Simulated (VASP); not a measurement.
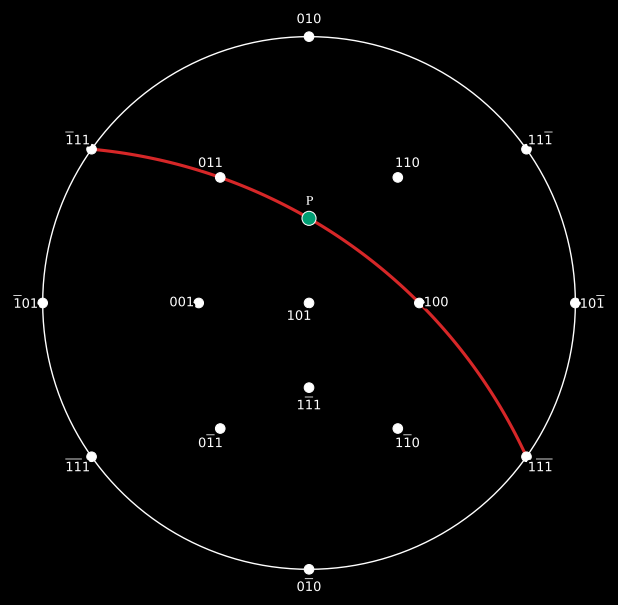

Crystal: GaP, the geometry relaxed with VASP Kohn-Sham DFT of a periodic cell, BEEF-vdW, VASP PAW PBE potentials, recommended (VASP 6.6.1). Stereographic projection of plane normals (upper hemisphere) centred on (1 0 1). Geometry calculated from the standardised cell; symmetry tolerance 0.002 Å.

a = 5.519 Å, b = 5.519 Å, c = 5.519 Å, α = 90.00°, β = 90.00°, γ = 90.00°.

**Index the pole marked P.**

P is (1 1 1), 35.3° from the centre.

**Which zone does the coloured great circle trace?**

The zone [0 1 −1]: its poles satisfy k − l = 0.

**What is the angle between the normals of (−1 0 1) and (1 −1 −1), and what are their d_hkl = 1/|g|?**

144.7°; d = 3.903 Å and 3.187 Å.

The BEEF-vdW cell relaxation behind this (2 atoms in its input) needed 2.6 min (wall time) on one MPI rank of Intel Xeon Platinum 8259CL (Skylake/Cascade Lake). The host was shared with other jobs, which can slow a run.
